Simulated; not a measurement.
**Geometry relaxation, with input and output: Al6P6H (charge +1) (part 1 of 2)**

System: Al6P6H (defect cell, 13 atoms in the cell, total charge +1).
Method: DFT LDA, scalar-relativistic, plane waves, PAW, PAW set soft_1, no spin polarisation.

The structure derives from an entry of the Crystallography Open Database.

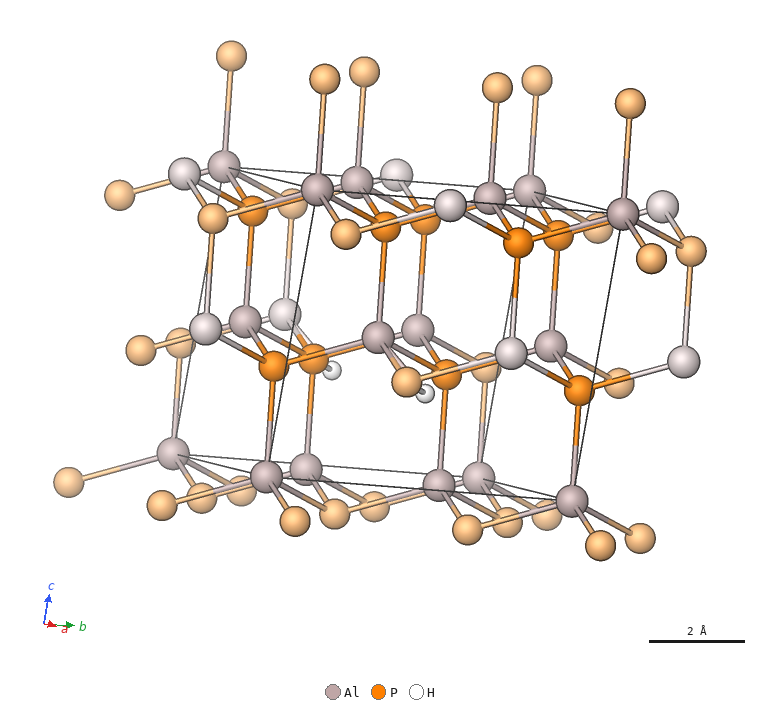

Figure 1. The starting structure (ball-and-stick view of the cell of the calculation, seen at an oblique angle; neighbours outside the cell are drawn fainter).

Results in brief

| quantity | value |
| --- | --- |
| outcome | converged |
| electrons treated | 48 |
| free energy | −7460.6379 eV |
| Fermi energy | 5.655 eV |
| gap on the k-point mesh | 1.30 eV |
| pressure | 3.99 GPa |
| final volume | 240.67 Å³ |
| largest force (length of the vector) at the end | 0.027 eV/Å |
| hardware | 4 threads of Arm Neoverse N1, 98 GiB of memory available, shared host |
| wall time | 2.2 min (CPU time 8.6 min) |
| peak memory | 0.64 GiB |

Warnings of the run: the PAW datasets were made with another functional; the SCF threshold is looser than advised for the printed stress.

Input
```yaml
crystal:
  lattice:
    - [-5.4338979872, -2.7169489936, -2.7169489936]
    - [-2.7169489936, -5.4338979872, 2.7169489936]
    - [-5.4338979872, 2.7169489936, 2.7169489936]
  atoms:
    - { symbol: Al, position: [0.6666666667, 0.6666666667, 0.0] }
    - { symbol: Al, position: [0.3333333333, 0.3333333333, 0.0] }
    - { symbol: Al, position: [0.0, 0.0, 0.0] }
    - { symbol: Al, position: [0.8333333333, 0.3333333333, 0.5] }
    - { symbol: Al, position: [0.5, 0.0, 0.5] }
    - { symbol: Al, position: [0.1666666667, 0.6666666667, 0.5] }
    - { symbol: P, position: [0.5416666667, 0.6666666667, 0.375] }
    - { symbol: P, position: [0.2083333333, 0.3333333333, 0.375] }
    - { symbol: P, position: [0.875, 0.0, 0.375] }
    - { symbol: P, position: [0.7083333333, 0.3333333333, 0.875] }
    - { symbol: P, position: [0.375, 0.0, 0.875] }
    - { symbol: P, position: [0.0416666667, 0.6666666667, 0.875] }
    - { symbol: H, position: [-0.0532449762, 0.4814814815, 0.3263903007] }
total_charge: 1
basis:
  ecutwfc: 420
kpoints:
  mp_grid: { grid: [4, 4, 4] }
hamiltonian:
  xc: lda
  pseudopotentials: { kind: paw, paw: { folder: soft_1 } }
scf:
  occupations: { method: gaussian, width: 0.05 }
output:
  forces: true
  stress: true
  eigenvalues: true
  write_density: true
  write_potential: true
  elf: true
  volumetric_format: npy
relax:
  adjacent_minimum: "off"
  f_tol: 0.03
  max_steps: 40
```

Command:
```bash
dft run input.yaml --threads 4 --pin off --max-ram 8192MiB --backend cpu --events-out ev --progress --plain --runs-dir out
```

What the program printed
```
Warning: [file] the record states the generating functional pbe (its physics header spells it `PBE`), which answers neither for hamiltonian.xc's functional nor for the lda family's — results may be inconsistent (PPs are generated against a specific XC)
Warning: [file] the record states the generating functional pbe (its physics header spells it `PBE`), which answers neither for hamiltonian.xc's functional nor for the lda family's — results may be inconsistent (PPs are generated against a specific XC)
Warning: [file] the record states the generating functional pbe (its physics header spells it `PBE`), which answers neither for hamiltonian.xc's functional nor for the lda family's — results may be inconsistent (PPs are generated against a specific XC)
Warning: output.stress: scf.convergence.dr2_threshold = 1e-7 eV (the SCF's general default) is looser than the 1.3e-9 eV advised for a printed stress (1e-10 eV for each atom of the cell: 13). What an SCF threshold leaves in a stress goes as its square root, and in the free energy as the threshold itself, and one threshold admits the most on a small cell: of the crystals measured, under no hybrid functional and no lock of the moments, on runs that ended without the residual-converged pass, on stresses that held no estimate of that error, the worst erred by over 100 MPa in a component at 1e-7 eV an atom and by under 5 at 1e-10. Every solve of this run answers to scf.convergence.dr2_threshold, and the tensor of one is reported: a single SCF on the reported geometry and on this run's grids (its basis.xc_grid and basis.ecutrho_ratio typed), with scf.convergence.dr2_threshold at 1.3e-9 eV or tighter, prints it and tightens no other solve. Else set scf.convergence.dr2_threshold to 1.3e-9 eV or tighter. The threshold is an SCF's pass mark: one that does not reach it within its budget of iterations ends unconverged, or closes short of it on a stop that the run arms, and scf.convergence.dr2_threshold's page says what that costs each kind of run
Engine: dft, aarch64-unknown-linux-gnu
Pseudopotentials: kind: paw
Pseudopotential: Al, paw, valence charge 3, recommended cutoff 420 eV (normal), [file]
Pseudopotential: P, paw, valence charge 5, recommended cutoff 420 eV (normal), [file]
Pseudopotential: H, paw, valence charge 1, recommended cutoff 420 eV (normal), [file]
Functional definition: SPW92
  exchange = slater_x
  correlation = pw_c
Crystal: 13 atoms, lattice volume = 240.672 Å³
Basis set: ecut = 420 eV, 4671 PW (Γ)
Bands: 37, of which v1, the nominal top of the filled ones, is band 24 counted from 1 (23 counted from 0)
Symmetry: 1 space group operations
Space group: P1 (ITA 1), of the structure as read, at distance tolerance 6.2e-5 Å
k-points: 36 of 64 (time reversal used)
Non-local potential: Al, projectors of the file, l = 0: 2, l = 1: 2, l = 2: 1
Non-local potential: P, projectors of the file, l = 0: 2, l = 1: 2, l = 2: 1
Non-local potential: H, projectors of the file, l = 0: 2, l = 1: 1
PAW form: soft (Blöchl's): semilocal exchange-correlation on the pseudo side does not see the compensation charge
PAW frozen core: Al, regenerated for the run's functional, and the local potential with it (the file was generated under x = pbe(κ = 0.804, μ = 0.2195149727645171), c = pbe(β = 0.06672455060314922))
PAW frozen core: P, regenerated for the run's functional, and the local potential with it (the file was generated under x = pbe(κ = 0.804, μ = 0.2195149727645171), c = pbe(β = 0.06672455060314922))
PAW one-centre angular grid: Al, 110 points (default); XC on 64 Gauss nodes
PAW one-centre angular grid: P, 110 points (default); XC on 64 Gauss nodes
PAW one-centre angular grid: H, 110 points (default); XC on 64 Gauss nodes
Initial density: superposition of atomic densities (chi_scale 0.1, normalization cell, long waves kept (reshape's long-wave potential 0.01 eV rms))
Initial wavefunctions: pseudopotential atomic-orbital guess
Functional: x = slater, c = lda
SCF iter   1: F=—  HF=-7462.900709 eV  |F-HF|=—  |Δ(HF+E_count)|=         —  Δρ=4.87e-2  dr2=8.16e0  ethr=3.10e-3  ⟨swp⟩=9.4  Hψ=8402  notcnv=0  defer=60
preconditioner: auto → Resta (q_TF=auto, 2.085 Å⁻¹)  ε∞=4.5  [insulator: Δε(μ)=1.416 eV  Ē_g=8.911 eV  σ=0.050 eV  W_gap=1.00  n_scr=38 (ndim 8)  ℏωp=16.6 eV  f_vac=0.000  D(μ)=0.00/eV (n_scr^D=0)  ε∞_Penn≈4.5]
SCF iter   2: F=—  HF=-7460.591663 eV  |F-HF|=—  |Δ(HF+E_count)|=    2.31e0  Δρ=2.45e-2  dr2=1.74e0  ethr=3.10e-3  ⟨swp⟩=2.9  Hψ=2846  notcnv=0  defer=232
SCF iter   3: F=—  HF=-7460.031324 eV  |F-HF|=—  |Δ(HF+E_count)|=   5.60e-1  Δρ=4.24e-3  dr2=5.32e-2  ethr=3.10e-3  ⟨swp⟩=2.8  Hψ=2120  notcnv=0  defer=232
SCF iter   4: F=—  HF=-7460.024189 eV  |F-HF|=—  |Δ(HF+E_count)|=   7.14e-3  Δρ=8.33e-4  dr2=2.03e-3  ethr=1.11e-4  ⟨swp⟩=3.2  Hψ=2330  notcnv=0  defer=231
SCF iter   5: F=—  HF=-7460.024678 eV  |F-HF|=—  |Δ(HF+E_count)|=   4.89e-4  Δρ=2.56e-4  dr2=2.44e-4  ethr=4.22e-6  ⟨swp⟩=2.2  Hψ=1845  notcnv=0  defer=231
SCF iter   6: F=-7460.024682 eV  HF=-7460.024687 eV  |F-HF|=4.57e-6  |Δ(HF+E_count)|=   8.84e-6  Δρ=4.82e-5  dr2=8.74e-6  ethr=4.69e-8  ⟨swp⟩=24.4  Hψ=16478  notcnv=0
SCF 1 converged in 6 iterations: F = -7460.024682 eV  dr2 = 8.74e-6
  greatest PAW one-centre occupation: 0.774 electrons in one spin orbital (limit 2), on the P atom at site 7 (counted from 0), in its partial waves of l = 0
relax step   1: F+E_penalty+E_count = -7460.02468195 eV  Δ(F+E_penalty+E_count) = +0.000e0 eV  max|allowed force component| = 2.817e0 eV/Å  Δτ_max = 0.0000 Å  (6 SCF iters, dr2 threshold 2.25e-5 eV, accepted)
Initial density: handed on by an earlier stage of this run
Initial wavefunctions: those handed on with the density
iter 1 solved again at ethr=9.96e-5 eV; its pass at ethr=3.10e-3 eV (dr2=4.78e-2 eV) is discarded
SCF iter   1: F=—  HF=-7460.427183 eV  |F-HF|=—  |Δ(HF+E_count)|=         —  Δρ=4.00e-3  dr2=4.77e-2  ethr=9.96e-5  ⟨swp⟩=2.1  Hψ=6082  notcnv=0  defer=235
preconditioner: auto → Resta (q_TF=auto, 2.085 Å⁻¹)  ε∞=4.8  [insulator: Δε(μ)=0.930 eV  Ē_g=8.551 eV  σ=0.050 eV  W_gap=1.00  n_scr=38 (ndim 8)  ℏωp=16.6 eV  f_vac=0.000  D(μ)=0.00/eV (n_scr^D=0)  ε∞_Penn≈4.8]
SCF iter   2: F=—  HF=-7460.415977 eV  |F-HF|=—  |Δ(HF+E_count)|=   1.12e-2  Δρ=2.21e-3  dr2=1.52e-2  ethr=9.93e-5  ⟨swp⟩=1.2  Hψ=1184  notcnv=0  defer=235
SCF iter   3: F=—  HF=-7460.412828 eV  |F-HF|=—  |Δ(HF+E_count)|=   3.15e-3  Δρ=4.20e-4  dr2=1.07e-3  ethr=3.17e-5  ⟨swp⟩=2.5  Hψ=1883  notcnv=0  defer=235
SCF iter   4: F=—  HF=-7460.412650 eV  |F-HF|=—  |Δ(HF+E_count)|=   1.78e-4  Δρ=2.26e-4  dr2=3.40e-4  ethr=2.23e-6  ⟨swp⟩=2.0  Hψ=2110  notcnv=0  defer=235
SCF iter   5: F=-7460.412531 eV  HF=-7460.412561 eV  |F-HF|=3.08e-5  |Δ(HF+E_count)|=   8.91e-5  Δρ=7.96e-5  dr2=3.99e-5  ethr=2.08e-7  ⟨swp⟩=22.8  Hψ=15032  notcnv=0
SCF 2 converged in 5 iterations: F = -7460.412531 eV  dr2 = 3.99e-5
  greatest PAW one-centre occupation: 0.772 electrons in one spin orbital (limit 2), on the P atom at site 7 (counted from 0), in its partial waves of l = 0
relax step   2: F+E_penalty+E_count = -7460.41253057 eV  Δ(F+E_penalty+E_count) = -3.878e-1 eV  max|allowed force component| = 1.139e0 eV/Å  Δτ_max = 0.1165 Å  (5 SCF iters, dr2 threshold 1.00e-4 eV, accepted)
SCF iter   1: F=—  HF=-7460.565089 eV  |F-HF|=—  |Δ(HF+E_count)|=         —  Δρ=4.45e-3  dr2=6.11e-2  ethr=7.11e-4  ⟨swp⟩=4.0  Hψ=4019  notcnv=0  defer=222
preconditioner: auto → Resta (q_TF=auto, 2.085 Å⁻¹)  ε∞=4.7  [insulator: Δε(μ)=1.190 eV  Ē_g=8.568 eV  σ=0.050 eV  W_gap=1.00  n_scr=38 (ndim 8)  ℏωp=16.6 eV  f_vac=0.000  D(μ)=0.00/eV (n_scr^D=0)  ε∞_Penn≈4.7]
SCF iter   2: F=—  HF=-7460.549918 eV  |F-HF|=—  |Δ(HF+E_count)|=   1.52e-2  Δρ=2.27e-3  dr2=1.20e-2  ethr=1.27e-4  ⟨swp⟩=2.4  Hψ=2155  notcnv=0  defer=222
SCF iter   3: F=—  HF=-7460.546866 eV  |F-HF|=—  |Δ(HF+E_count)|=   3.05e-3  Δρ=3.24e-4  dr2=2.71e-4  ethr=2.50e-5  ⟨swp⟩=2.7  Hψ=1924  notcnv=0  defer=222
SCF iter   4: F=-7460.546815 eV  HF=-7460.546821 eV  |F-HF|=5.87e-6  |Δ(HF+E_count)|=   4.45e-5  Δρ=8.20e-5  dr2=2.09e-5  ethr=1.69e-7  ⟨swp⟩=22.1  Hψ=15352  notcnv=0
SCF 3 converged in 4 iterations: F = -7460.546815 eV  dr2 = 2.09e-5
  greatest PAW one-centre occupation: 0.773 electrons in one spin orbital (limit 2), on the P atom at site 7 (counted from 0), in its partial waves of l = 0
relax step   3: F+E_penalty+E_count = -7460.54681516 eV  Δ(F+E_penalty+E_count) = -1.343e-1 eV  max|allowed force component| = 2.888e-1 eV/Å  Δτ_max = 0.0902 Å  (4 SCF iters, dr2 threshold 8.11e-5 eV, accepted)
SCF iter   1: F=—  HF=-7460.631132 eV  |F-HF|=—  |Δ(HF+E_count)|=         —  Δρ=6.04e-3  dr2=8.98e-2  ethr=3.00e-3  ⟨swp⟩=4.2  Hψ=4114  notcnv=0  defer=210
preconditioner: auto → Resta (q_TF=auto, 2.085 Å⁻¹)  ε∞=4.7  [insulator: Δε(μ)=1.304 eV  Ē_g=8.585 eV  σ=0.050 eV  W_gap=1.00  n_scr=38 (ndim 8)  ℏωp=16.6 eV  f_vac=0.000  D(μ)=0.00/eV (n_scr^D=0)  ε∞_Penn≈4.7]
SCF iter   2: F=—  HF=-7460.611884 eV  |F-HF|=—  |Δ(HF+E_count)|=   1.92e-2  Δρ=3.13e-3  dr2=1.88e-2  ethr=1.87e-4  ⟨swp⟩=2.1  Hψ=2034  notcnv=0  defer=228
SCF iter   3: F=—  HF=-7460.607871 eV  |F-HF|=—  |Δ(HF+E_count)|=   4.01e-3  Δρ=4.05e-4  dr2=3.86e-4  ethr=3.92e-5  ⟨swp⟩=2.4  Hψ=1865  notcnv=0  defer=228
SCF iter   4: F=—  HF=-7460.607830 eV  |F-HF|=—  |Δ(HF+E_count)|=   4.14e-5  Δρ=9.49e-5  dr2=2.23e-5  ethr=8.05e-7  ⟨swp⟩=2.2  Hψ=1811  notcnv=0  defer=228
SCF iter   5: F=-7460.607830 eV  HF=-7460.607831 eV  |F-HF|=3.16e-7  |Δ(HF+E_count)|=   8.52e-7  Δρ=2.28e-5  dr2=1.78e-6  ethr=1.12e-8  ⟨swp⟩=23.6  Hψ=14954  notcnv=0
SCF 4 converged in 5 iterations: F = -7460.607830 eV  dr2 = 1.78e-6
  Residual-converged pass: ⟨swp⟩=1.0  Hψ=1477  notcnv=0  max |occ|·‖R‖ = 7.0e-9 eV (tolerance 1.0e-8 eV)  dr2=1.78e-6  dr2_onsite=2.83e-8  max |Δocc| = 5.6e-82
  greatest PAW one-centre occupation: 0.776 electrons in one spin orbital (limit 2), on the P atom at site 7 (counted from 0), in its partial waves of l = 0
relax step   4: F+E_penalty+E_count = -7460.60783031 eV  Δ(F+E_penalty+E_count) = -6.102e-2 eV  max|allowed force component| = 1.058e-1 eV/Å  Δτ_max = 0.1824 Å  (5 SCF iters, dr2 threshold 5.37e-6 eV, accepted)
SCF iter   1: F=—  HF=-7460.642418 eV  |F-HF|=—  |Δ(HF+E_count)|=         —  Δρ=5.30e-3  dr2=6.06e-2  ethr=1.53e-3  ⟨swp⟩=4.0  Hψ=3985  notcnv=0  defer=236
preconditioner: auto → Resta (q_TF=auto, 2.085 Å⁻¹)  ε∞=4.7  [insulator: Δε(μ)=1.319 eV  Ē_g=8.587 eV  σ=0.050 eV  W_gap=1.00  n_scr=38 (ndim 8)  ℏωp=16.6 eV  f_vac=0.000  D(μ)=0.00/eV (n_scr^D=0)  ε∞_Penn≈4.7]
SCF iter   2: F=—  HF=-7460.630589 eV  |F-HF|=—  |Δ(HF+E_count)|=   1.18e-2  Δρ=2.80e-3  dr2=1.36e-2  ethr=1.26e-4  ⟨swp⟩=1.4  Hψ=1720  notcnv=0  defer=236
SCF iter   3: F=—  HF=-7460.627811 eV  |F-HF|=—  |Δ(HF+E_count)|=   2.78e-3  Δρ=3.33e-4  dr2=2.90e-4  ethr=2.84e-5  ⟨swp⟩=2.1  Hψ=1732  notcnv=0  defer=236
SCF iter   4: F=—  HF=-7460.627815 eV  |F-HF|=—  |Δ(HF+E_count)|=   4.69e-6  Δρ=7.80e-5  dr2=1.71e-5  ethr=6.03e-7  ⟨swp⟩=2.2  Hψ=1944  notcnv=0  defer=236
SCF iter   5: F=—  HF=-7460.627781 eV  |F-HF|=—  |Δ(HF+E_count)|=   3.48e-5  Δρ=2.13e-5  dr2=1.53e-6  ethr=3.56e-8  ⟨swp⟩=2.2  Hψ=1745  notcnv=0  defer=236
SCF iter   6: F=—  HF=-7460.627781 eV  |F-HF|=—  |Δ(HF+E_count)|=   1.77e-7  Δρ=5.26e-6  dr2=1.02e-7  ethr=3.18e-9  ⟨swp⟩=2.1  Hψ=1724  notcnv=0  defer=236
SCF iter   7: F=-7460.627781 eV  HF=-7460.627781 eV  |F-HF|=1.90e-9  |Δ(HF+E_count)|=   1.19e-8  Δρ=1.20e-6  dr2=5.66e-9  ethr=2.08e-10  ⟨swp⟩=21.2  Hψ=12486  notcnv=0
SCF 5 converged in 7 iterations: F = -7460.627781 eV  dr2 = 5.66e-9
  greatest PAW one-centre occupation: 0.778 electrons in one spin orbital (limit 2), on the P atom at site 7 (counted from 0), in its partial waves of l = 0
relax step   5: F+E_penalty+E_count = -7460.62778081 eV  Δ(F+E_penalty+E_count) = -1.995e-2 eV  max|allowed force component| = 1.241e-1 eV/Å  Δτ_max = 0.1672 Å  (7 SCF iters, accepted)
SCF iter   1: F=—  HF=-7460.645082 eV  |F-HF|=—  |Δ(HF+E_count)|=         —  Δρ=5.45e-3  dr2=4.37e-2  ethr=1.18e-3  ⟨swp⟩=4.1  Hψ=3962  notcnv=0  defer=234
preconditioner: auto → Resta (q_TF=auto, 2.085 Å⁻¹)  ε∞=4.7  [insulator: Δε(μ)=1.288 eV  Ē_g=8.586 eV  σ=0.050 eV  W_gap=1.00  n_scr=38 (ndim 8)  ℏωp=16.6 eV  f_vac=0.000  D(μ)=0.00/eV (n_scr^D=0)  ε∞_Penn≈4.7]
SCF iter   2: F=—  HF=-7460.637537 eV  |F-HF|=—  |Δ(HF+E_count)|=   7.54e-3  Δρ=2.92e-3  dr2=1.22e-2  ethr=9.09e-5  ⟨swp⟩=1.5  Hψ=1656  notcnv=0  defer=234
SCF iter   3: F=—  HF=-7460.634866 eV  |F-HF|=—  |Δ(HF+E_count)|=   2.67e-3  Δρ=1.84e-4  dr2=1.49e-4  ethr=2.54e-5  ⟨swp⟩=2.5  Hψ=1883  notcnv=0  defer=234
SCF iter   4: F=—  HF=-7460.634797 eV  |F-HF|=—  |Δ(HF+E_count)|=   6.84e-5  Δρ=5.88e-5  dr2=1.12e-5  ethr=3.10e-7  ⟨swp⟩=2.6  Hψ=2068  notcnv=0  defer=234
SCF iter   5: F=-7460.634796 eV  HF=-7460.634796 eV  |F-HF|=1.16e-8  |Δ(HF+E_count)|=   1.63e-6  Δρ=1.47e-5  dr2=6.61e-7  ethr=4.30e-9  ⟨swp⟩=22.8  Hψ=13992  notcnv=0
SCF 6 converged in 5 iterations: F = -7460.634796 eV  dr2 = 6.61e-7
  Residual-converged pass: ⟨swp⟩=1.1  Hψ=1478  notcnv=0  max |occ|·‖R‖ = 7.1e-9 eV (tolerance 1.0e-8 eV)  dr2=6.61e-7  dr2_onsite=9.18e-9  max |Δocc| = 2.0e-82
relax step   6: F+E_penalty+E_count = -7460.63479564 eV  Δ(F+E_penalty+E_count) = -7.015e-3 eV  max|allowed force component| = 1.176e-1 eV/Å  Δτ_max = 0.2000 Å  (5 SCF iters, dr2 threshold 2.07e-6 eV, accepted)
SCF iter   1: F=—  HF=-7460.638639 eV  |F-HF|=—  |Δ(HF+E_count)|=         —  Δρ=1.81e-3  dr2=5.97e-3  ethr=9.63e-5  ⟨swp⟩=4.0  Hψ=3451  notcnv=0  defer=231
preconditioner: auto → Resta (q_TF=auto, 2.085 Å⁻¹)  ε∞=4.7  [insulator: Δε(μ)=1.299 eV  Ē_g=8.593 eV  σ=0.050 eV  W_gap=1.00  n_scr=38 (ndim 8)  ℏωp=16.6 eV  f_vac=0.000  D(μ)=0.00/eV (n_scr^D=0)  ε∞_Penn≈4.7]
SCF iter   2: F=—  HF=-7460.637476 eV  |F-HF|=—  |Δ(HF+E_count)|=   1.16e-3  Δρ=9.60e-4  dr2=1.47e-3  ethr=1.24e-5  ⟨swp⟩=1.2  Hψ=1637  notcnv=0  defer=231
SCF iter   3: F=—  HF=-7460.637147 eV  |F-HF|=—  |Δ(HF+E_count)|=   3.29e-4  Δρ=7.33e-5  dr2=1.43e-5  ethr=3.07e-6  ⟨swp⟩=2.1  Hψ=1919  notcnv=0  defer=231
SCF iter   4: F=-7460.637146 eV  HF=-7460.637146 eV  |F-HF|=2.45e-7  |Δ(HF+E_count)|=   5.90e-7  Δρ=1.80e-5  dr2=9.66e-7  ethr=2.59e-8  ⟨swp⟩=23.1  Hψ=14974  notcnv=0
SCF 7 converged in 4 iterations: F = -7460.637146 eV  dr2 = 9.66e-7
  Residual-converged pass: ⟨swp⟩=1.1  Hψ=1478  notcnv=0  max |occ|·‖R‖ = 7.0e-9 eV (tolerance 1.0e-8 eV)  dr2=9.66e-7  dr2_onsite=2.27e-8  max |Δocc| = 1.0e-83
relax step   7: F+E_penalty+E_count = -7460.63714574 eV  Δ(F+E_penalty+E_count) = -2.350e-3 eV  max|allowed force component| = 4.514e-2 eV/Å  Δτ_max = 0.0558 Å  (4 SCF iters, dr2 threshold 1.24e-5 eV, accepted)
SCF iter   1: F=—  HF=-7460.638040 eV  |F-HF|=—  |Δ(HF+E_count)|=         —  Δρ=1.00e-3  dr2=1.45e-3  ethr=3.51e-5  ⟨swp⟩=2.7  Hψ=3057  notcnv=0  defer=231
preconditioner: auto → Resta (q_TF=auto, 2.085 Å⁻¹)  ε∞=4.7  [insulator: Δε(μ)=1.297 eV  Ē_g=8.590 eV  σ=0.050 eV  W_gap=1.00  n_scr=38 (ndim 8)  ℏωp=16.6 eV  f_vac=0.000  D(μ)=0.00/eV (n_scr^D=0)  ε∞_Penn≈4.7]
SCF iter   2: F=—  HF=-7460.637796 eV  |F-HF|=—  |Δ(HF+E_count)|=   2.44e-4  Δρ=5.37e-4  dr2=3.96e-4  ethr=3.02e-6  ⟨swp⟩=1.0  Hψ=1620  notcnv=0  defer=231
SCF iter   3: F=—  HF=-7460.637709 eV  |F-HF|=—  |Δ(HF+E_count)|=   8.68e-5  Δρ=3.14e-5  dr2=3.68e-6  ethr=8.26e-7  ⟨swp⟩=2.6  Hψ=1878  notcnv=0  defer=231
SCF iter   4: F=—  HF=-7460.637675 eV  |F-HF|=—  |Δ(HF+E_count)|=   3.41e-5  Δρ=8.60e-6  dr2=2.21e-7  ethr=7.67e-9  ⟨swp⟩=2.5  Hψ=2078  notcnv=0  defer=231
SCF iter   5: F=-7460.637675 eV  HF=-7460.637675 eV  |F-HF|=1.65e-9  |Δ(HF+E_count)|=   1.52e-8  Δρ=2.34e-6  dr2=1.42e-8  ethr=2.08e-10  ⟨swp⟩=19.7  Hψ=11773  notcnv=0
SCF 8 converged in 5 iterations: F = -7460.637675 eV  dr2 = 1.42e-8
  greatest PAW one-centre occupation: 0.779 electrons in one spin orbital (limit 2), on the P atom at site 7 (counted from 0), in its partial waves of l = 0
relax step   8: F+E_penalty+E_count = -7460.63767527 eV  Δ(F+E_penalty+E_count) = -5.295e-4 eV  max|allowed force component| = 1.793e-2 eV/Å  Δτ_max = 0.0354 Å  (5 SCF iters, accepted)
SCF iter   1: F=—  HF=-7460.638321 eV  |F-HF|=—  |Δ(HF+E_count)|=         —  Δρ=1.17e-3  dr2=1.93e-3  ethr=4.24e-5  ⟨swp⟩=2.9  Hψ=3160  notcnv=0  defer=231
preconditioner: auto → Resta (q_TF=auto, 2.085 Å⁻¹)  ε∞=4.7  [insulator: Δε(μ)=1.296 eV  Ē_g=8.591 eV  σ=0.050 eV  W_gap=1.00  n_scr=38 (ndim 8)  ℏωp=16.6 eV  f_vac=0.000  D(μ)=0.00/eV (n_scr^D=0)  ε∞_Penn≈4.7]
SCF iter   2: F=—  HF=-7460.638007 eV  |F-HF|=—  |Δ(HF+E_count)|=   3.14e-4  Δρ=6.31e-4  dr2=5.38e-4  ethr=4.01e-6  ⟨swp⟩=1.0  Hψ=1620  notcnv=0  defer=231
SCF iter   3: F=—  HF=-7460.637894 eV  |F-HF|=—  |Δ(HF+E_count)|=   1.13e-4  Δρ=3.53e-5  dr2=5.22e-6  ethr=1.12e-6  ⟨swp⟩=2.7  Hψ=1885  notcnv=0  defer=231
SCF iter   4: F=—  HF=-7460.637859 eV  |F-HF|=—  |Δ(HF+E_count)|=   3.55e-5  Δρ=1.15e-5  dr2=5.01e-7  ethr=1.09e-8  ⟨swp⟩=2.7  Hψ=2170  notcnv=0  defer=231
SCF iter   5: F=-7460.637859 eV  HF=-7460.637859 eV  |F-HF|=1.23e-9  |Δ(HF+E_count)|=   1.12e-7  Δρ=2.90e-6  dr2=2.38e-8  ethr=2.08e-10  ⟨swp⟩=20.0  Hψ=12355  notcnv=0
SCF 9 converged in 5 iterations: F = -7460.637859 eV  dr2 = 2.38e-8
relax step   9: F+E_penalty+E_count = -7460.63785879 eV  Δ(F+E_penalty+E_count) = -1.835e-4 eV  max|allowed force component| = 2.492e-2 eV/Å  Δτ_max = 0.0426 Å  (5 SCF iters, accepted)
```

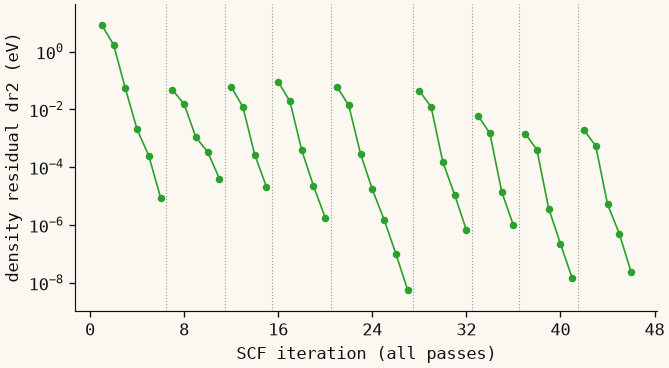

Figure 2. Convergence of the self-consistent field: density residual dr2 against the SCF iteration. The dotted lines part the SCF passes of the relaxation: geometry steps, rejected trials and re-solves on a re-selected basis. The 9 passes take 4 to 7 iterations each, 46 in all.
